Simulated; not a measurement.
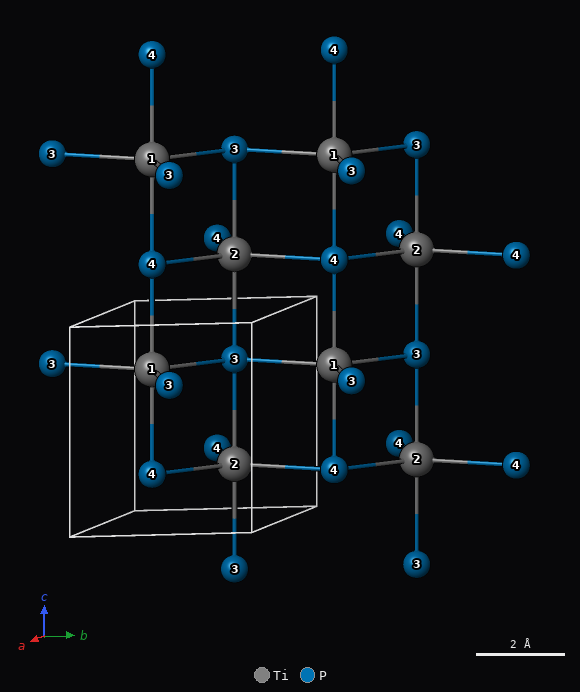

Reference structure: a symmetric starting cell of TiP. A ball-and-stick model of the cell of the calculation, repeated 1 × 2 × 2 with one cell outlined, seen slightly off an axis.

Theory: DFT PBE, scalar-relativistic, plane waves, PAW. (plane-wave cutoff 420 eV; k-point mesh 12 × 12 × 10; occupations gaussian; smearing width 0.1 eV; no spin polarisation)

Change: The cell is strained by −5.2 % along c and +3.8 % across it (volume +2.0 %), the atoms keeping their fractional coordinates. No relaxation follows. The starting cell wasn't computed here and needn't be at equilibrium, so the pressure needn't be due to the change alone.

Q: What does the calculation give for the changed structure?

A: The pressure is 1.3 GPa (not all of it need come from the change, since the unchanged cell can be under pressure at this level too). The principal stresses (compression positive) are 18.6 GPa along c and −7.4 GPa across it. All forces vanish by symmetry. Among the bonded contacts that change: P–Ti 2.441 → 2.308 to 2.536 Å. The space group stays P6_3/mmc (No. 194).

Drawn alike, the variant:

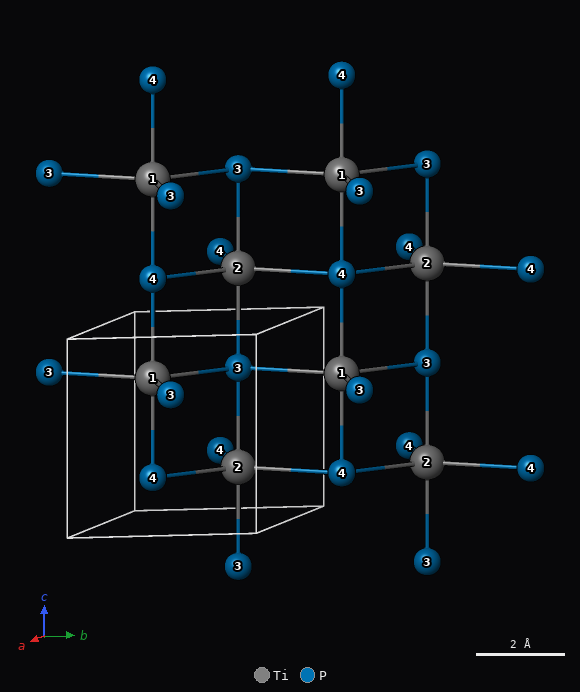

Run time: the PBE single point behind this (4 atoms in its input) needed 18 s of wall time on one thread (processor not recorded). The command was `dft run input.yaml --threads 1 --pin off --max-ram 1331MiB --backend cpu --events-out ev --progress --plain --runs-dir out`. The program was a development build.
